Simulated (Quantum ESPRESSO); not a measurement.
Electronic-structure run, with input and output: SiTe₂ (part 2 of 2)

SiTe₂ (P-3m1, 3 atoms in the cell); Kohn-Sham DFT of a periodic cell, PBEsol, GBRV 1.5 PBEsol, no spin polarisation (Quantum ESPRESSO 7.5); cutoff 612.26 eV, 8×8×4 k-mesh, fermi-dirac of 0.05 eV. The structure derives from a Materials Project entry.

Geometry of the input (Å; fractional positions):
```
3.8005  0.0000  0.0000
-1.9002  3.2913  0.0000
0.0000  0.0000  7.0791
Te 0.6667  0.3333  0.2266
Te 0.3333  0.6667  0.7734
Si 0.0000  0.0000  0.0000
```

**Output, continued**
```
     total energy              =     -62.42454635 Ry
     estimated scf accuracy    <       0.00000365 Ry

     iteration #  6     ecut=    45.00 Ry     beta= 0.50
     Davidson diagonalization with overlap
     ethr =  2.28E-08,  avg # of iterations =  2.0

     total energy              =     -62.42454690 Ry
     estimated scf accuracy    <       0.00000036 Ry

     iteration #  7     ecut=    45.00 Ry     beta= 0.50
     Davidson diagonalization with overlap
     ethr =  2.24E-09,  avg # of iterations =  2.0

     total energy              =     -62.42454695 Ry
     estimated scf accuracy    <       0.00000001 Ry

     iteration #  8     ecut=    45.00 Ry     beta= 0.50
     Davidson diagonalization with overlap
     ethr =  6.39E-11,  avg # of iterations =  4.5

     total energy              =     -62.42454696 Ry
     estimated scf accuracy    <          3.8E-09 Ry

     iteration #  9     ecut=    45.00 Ry     beta= 0.50
     Davidson diagonalization with overlap
     ethr =  2.41E-11,  avg # of iterations =  2.0

     End of self-consistent calculation

          k = 0.0000 0.0000 0.0000 (  3047 PWs)   bands (ev):

    -7.8913  -5.9378  -0.8245   4.6162   4.9317   4.9317   5.4660   5.4660
     6.4846   8.6108   8.8797   8.8797  10.3863  12.2172

          k = 0.0000 0.0000 0.1495 (  3077 PWs)   bands (ev):

    -7.8608  -6.0258  -0.5207   3.7467   4.9241   4.9241   5.4908   5.4908
     6.9886   8.5305   8.8082   8.8082  11.1761  12.1388

          k = 0.0000 0.0000-0.2990 (  3076 PWs)   bands (ev):

    -7.8283  -6.1130  -0.1484   3.0199   4.9170   4.9170   5.5155   5.5155
     7.2748   8.4691   8.7389   8.7389  12.0668  12.0669

          k = 0.0000 0.1608 0.0000 (  3067 PWs)   bands (ev):

    -7.7036  -5.8018  -0.7469   3.2025   4.2431   4.3581   4.8112   5.7419
     7.4561   8.3429   9.1001   9.6791  10.7953  11.5093

          k = 0.0000 0.1608 0.1495 (  3048 PWs)   bands (ev):

    -7.6733  -5.8872  -0.4700   3.1424   3.8814   4.2479   4.6991   5.7489
     7.5895   8.5061   9.0053   9.7974  11.1687  11.4600

          k = 0.0000 0.1608-0.2990 (  3066 PWs)   bands (ev):

    -7.6409  -5.9714  -0.1564   3.1045   3.4227   4.2734   4.5660   5.6920
     7.5169   8.8625   9.0596   9.7946  11.0478  12.6039

          k = 0.0000 0.3216 0.0000 (  3049 PWs)   bands (ev):

    -7.1572  -5.4487  -0.8055   1.4226   2.8776   3.4367   4.7755   5.5593
     6.4295   8.9159   9.6083   9.8675  10.3729  12.4530

          k = 0.0000 0.3216 0.1495 (  3042 PWs)   bands (ev):

    -7.1268  -5.5255  -0.6328   1.4092   2.8542   3.4524   4.4871   5.5164
     6.5355   8.8133   9.5485   9.6221  10.7946  12.6055

          k = 0.0000 0.3216-0.2990 (  3044 PWs)   bands (ev):

    -7.0959  -5.5969  -0.5558   1.6492   3.1042   3.4789   3.6444   5.4326
     6.3543   9.2370   9.8029   9.9295  10.9710  12.6190

          k = 0.0000 0.4823 0.0000 (  3042 PWs)   bands (ev):

    -6.3271  -5.1291  -1.6609   0.6657   2.1191   2.9038   4.3865   5.2345
     5.5366   8.5819   9.4754   9.7871  10.6258  12.7926

          k = 0.0000 0.4823 0.1495 (  3044 PWs)   bands (ev):

    -6.2971  -5.1835  -1.6204   0.5500   2.2911   2.9240   4.5616   5.1654
     5.4789   8.6140   8.6793   9.9454  10.4675  13.4908

          k = 0.0000 0.4823-0.2990 (  3048 PWs)   bands (ev):

    -6.2719  -5.2199  -1.6773   0.5909   2.7357   2.9494   4.1035   5.0804
     5.3269   8.6611   8.9977  10.1376  10.2092  13.5626

          k = 0.0000-0.6431 0.0000 (  3026 PWs)   bands (ev):

    -5.5877  -5.2930  -2.1866   0.2580   2.3464   2.7203   3.8077   5.0998
     5.3585   8.3388   9.4139   9.7815  10.8109  13.2207

          k = 0.0000-0.6431 0.1495 (  3046 PWs)   bands (ev):

    -5.5664  -5.3047  -2.2323   0.1645   2.5954   2.7430   4.1095   5.0185
     5.0748   8.3962   9.0819  10.0168  10.0518  12.9737

          k = 0.0000-0.6431-0.2990 (  3052 PWs)   bands (ev):

    -5.5422  -5.3193  -2.2763   0.0785   2.7667   2.9150   4.3369   4.8538
     4.9393   8.1698   9.0463   9.4214  10.2767  13.6571

          k = 0.1392 0.2412 0.0000 (  3059 PWs)   bands (ev):

    -7.3361  -5.5543  -0.7158   2.1326   2.4758   4.2234   4.7377   5.1831
     7.3343   8.7810   9.2748  10.0666  11.0922  11.2562

          k = 0.1392 0.2412 0.1495 (  3047 PWs)   bands (ev):

    -7.3062  -5.6326  -0.5332   2.2365   2.5037   3.8569   4.6855   4.9573
     7.3303   8.7849   9.7413  10.1680  10.9122  11.6354

          k = 0.1392 0.2412-0.2990 (  3050 PWs)   bands (ev):

    -7.2741  -5.7108  -0.3398   2.4455   2.5171   3.3709   4.6399   4.7783
     7.3535   8.7924  10.2782  10.3566  10.5342  12.0474

          k = 0.1392 0.4020 0.0000 (  3039 PWs)   bands (ev):

    -6.6414  -5.1867  -1.2340   1.0491   1.8294   3.0495   4.1376   5.0527
     6.6114   8.9563   9.7449   9.9556  10.8758  12.0634

          k = 0.1392 0.4020 0.1495 (  3048 PWs)   bands (ev):

    -6.6120  -5.2500  -1.1651   0.9595   2.0693   2.8774   4.2935   4.8189
     6.7747   8.7323   9.3777   9.8878  11.3250  12.0741

          k = 0.1392 0.4020-0.2990 (  3046 PWs)   bands (ev):

    -6.5827  -5.3068  -1.1674   1.0687   2.1934   2.9692   4.0540   4.5749
     6.6807   8.9798   9.6539  10.0784  10.9774  12.0036

          k = 0.1392 0.5627 0.0000 (  3045 PWs)   bands (ev):

    -5.7739  -5.0859  -2.1108   0.4834   1.9907   2.3070   3.8987   4.4411
     6.1352   8.9232   9.4137  10.3393  11.0134  13.1242

          k = 0.1392 0.5627 0.1495 (  3046 PWs)   bands (ev):

    -5.7470  -5.1169  -2.1115   0.3604   2.0065   2.3945   4.1982   4.4787
     6.0907   8.9292   9.1341   9.6114  10.8659  13.3720

          k = 0.1392 0.5627-0.2990 (  3040 PWs)   bands (ev):

    -5.7282  -5.1307  -2.1548   0.3266   1.9335   2.6387   4.2573   4.6288
     5.8895   8.5482   9.4640   9.7404  10.2967  12.4451

          k = 0.2785 0.4823 0.0000 (  3038 PWs)   bands (ev):

    -5.8821  -4.9593  -2.0093   0.6961   1.5249   2.3795   3.2318   4.6059
     6.4201   9.1399  10.6411  10.6938  11.6357  11.9055

          k = 0.2785 0.4823 0.1495 (  3049 PWs)   bands (ev):

    -5.8584  -4.9920  -2.0037   0.6234   1.5367   2.2749   3.4805   4.7482
     6.6506   8.5639  10.1485  10.7774  11.4076  11.6350

          k = 0.2785 0.4823-0.2990 (  3036 PWs)   bands (ev):

    -5.8329  -5.0265  -1.9980   0.5722   1.5040   2.1904   3.9067   4.6899
     6.8872   8.2956   9.9551  10.0243  11.3151  11.7326

          k = 0.2785 0.6431 0.0000 (  3046 PWs)   bands (ev):

    -5.2637  -5.0488  -2.4987   0.8141   1.2254   1.8399   3.6383   3.9881
     6.0590   9.6905  10.5243  11.1060  11.6083  13.2244

          k = 0.2785 0.6431 0.1495 (  3037 PWs)   bands (ev):

    -5.2506  -5.0550  -2.4981   0.7170   1.1116   1.7809   3.9434   4.3062
     6.3094   9.1689   9.6506  10.6465  11.2748  13.2206

          k = 0.2785 0.6431-0.2990 (  3034 PWs)   bands (ev):

    -5.2363  -5.0623  -2.4976   0.6283   1.0213   1.7113   4.3489   4.5896
     6.5613   8.7909   8.8858  10.0244  11.2507  13.0035

          k = 0.0000 0.1608-0.1495 (  3048 PWs)   bands (ev):

    -7.6734  -5.8865  -0.4815   3.2630   3.8972   4.2684   4.5254   5.6859
     7.4615   8.8160   9.1554   9.6531  10.8748  11.9392

          k = 0.0000 0.3216-0.1495 (  3042 PWs)   bands (ev):

    -7.1284  -5.5196  -0.7249   1.6481   2.9826   3.4624   4.0797   5.4750
     6.2399   9.4820   9.7943   9.9480  10.8525  12.4888

          k = 0.0000 0.4823-0.1495 (  3044 PWs)   bands (ev):

    -6.3039  -5.1636  -1.7172   0.7129   2.4555   2.9281   4.1708   5.1478
     5.2430   8.7993   9.4900  10.0372  10.5492  12.4921

          k =-0.1392 0.4020-0.1495 (  3048 PWs)   bands (ev):

    -6.6142  -5.2422  -1.2339   1.1741   1.9229   3.1504   3.8177   4.9674
     6.4837   9.0246   9.8094  10.3386  11.0667  11.7793

          k =-0.1392 0.5627-0.1495 (  3046 PWs)   bands (ev):

    -5.7567  -5.0980  -2.1548   0.4436   1.9026   2.5968   3.8582   4.6438
     5.9462   8.9847   9.3687  10.1185  10.5274  12.6723

     the Fermi energy is     5.5490 ev

!    total energy              =     -62.42454696 Ry
     estimated scf accuracy    <          6.7E-11 Ry
     smearing contrib. (-TS)   =      -0.00083280 Ry
     internal energy E=F+TS    =     -62.42371416 Ry

     The total energy is F=E-TS. E is the sum of the following terms:
     one-electron contribution =       3.26194207 Ry
     hartree contribution      =       5.61143832 Ry
     xc contribution           =     -32.94397768 Ry
     ewald contribution        =     -38.35311687 Ry

     convergence has been achieved in   9 iterations

     Forces acting on atoms (cartesian axes, Ry/au):

     atom    1 type  1   force =     0.00000000    0.00000000    0.00425731
     atom    2 type  1   force =     0.00000000    0.00000000   -0.00425731
     atom    3 type  2   force =     0.00000000    0.00000000    0.00000000

     Total force =     0.006021     Total SCF correction =     0.000012

     Computing stress (Cartesian axis) and pressure

          total   stress  (Ry/bohr**3)                   (kbar)     P=      -14.23
  -0.00014410   0.00000000  -0.00000000          -21.20        0.00       -0.00
   0.00000000  -0.00014410  -0.00000000            0.00      -21.20       -0.00
   0.00000000   0.00000000  -0.00000201            0.00        0.00       -0.30

=------------------------------------------------------------------------------=
   JOB DONE.
=------------------------------------------------------------------------------=
```

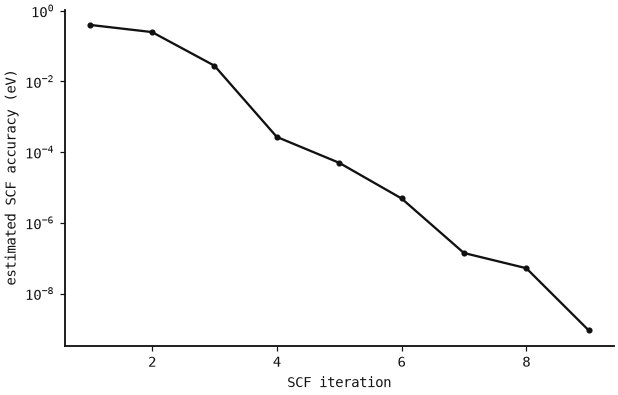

*Convergence of the self-consistent field: estimated SCF accuracy against the iteration.*

The field takes 9 iterations in all.

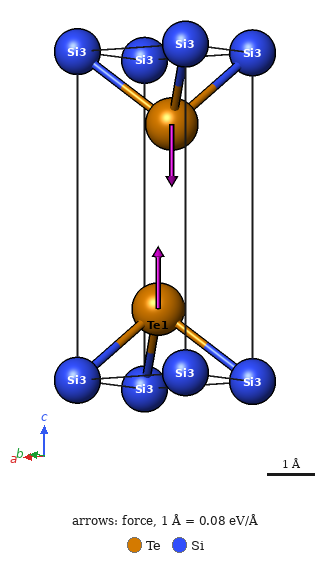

*Forces on the atoms as pink arrows (ball-and-stick view of the cell of the calculation, seen at an oblique angle; atoms are numbered from 1 in the order of the input).*

The largest act on Te1, Te2 (0.11 eV/Å). The geometry is not a stationary point of this energy.

**Results in brief**

- outcome: converged
- space group (tolerance 0.01 Å): P-3m1 (164)
- electrons treated: 16
- free energy: −849.3292 eV
- Fermi energy: 5.549 eV
- gap on the k-point mesh: none (metallic)
- pressure: −1.42 GPa
- largest force (length of the vector): 0.109 eV/Å
- hardware: 2 threads of Arm Neoverse V2, 24 GiB of memory available, shared host
- wall time: 36 s (CPU time 71 s)
- peak memory: 0.38 GiB
